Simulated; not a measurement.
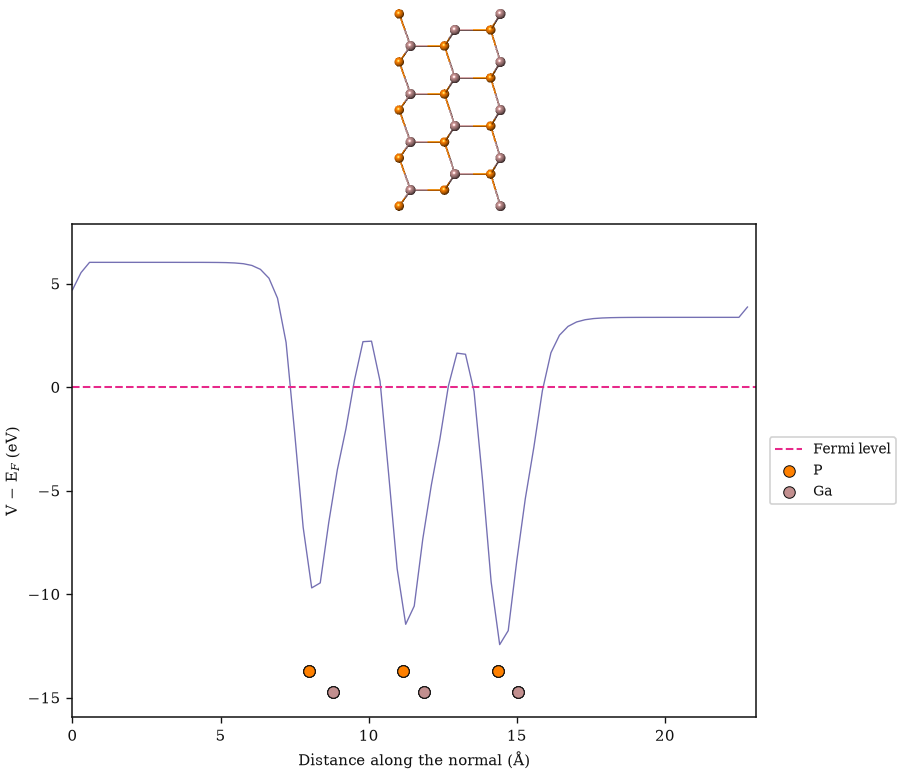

Plane-averaged electrostatic potential energy of an electron across the slab; circles at the bottom mark the heights of the atoms (positions after relaxation). The structure is drawn too. System: a (111) slab cut from GaP (F-43m), ended by Ga above and P below, 24 atoms in the cell. DFT PBE+D3(BJ), scalar-relativistic, plane waves, PAW, no spin polarisation, 3×3×1 k mesh, 420 eV cutoff, Gaussian smearing of 0.05 eV.

The work function is 3.37 eV at the right face and 6.02 eV at the left. The vacuum level is 2.66 eV higher at the left than at the right, so the slab carries a dipole along its normal; the ramp in the vacuum, at or near the edge of the plot, is the dipole correction that keeps each side flat. The outermost atoms are 7.0 Å apart, which leaves 16.0 Å of vacuum in a cell 23.1 Å high.

Cost: a run of the PBE+D3(BJ) relaxation behind this (24 atoms in its input) needed 60 s (wall time) on 4 threads of Arm Neoverse V2, with a peak memory of 2.2 GiB. The host was shared, and the program was a development build.
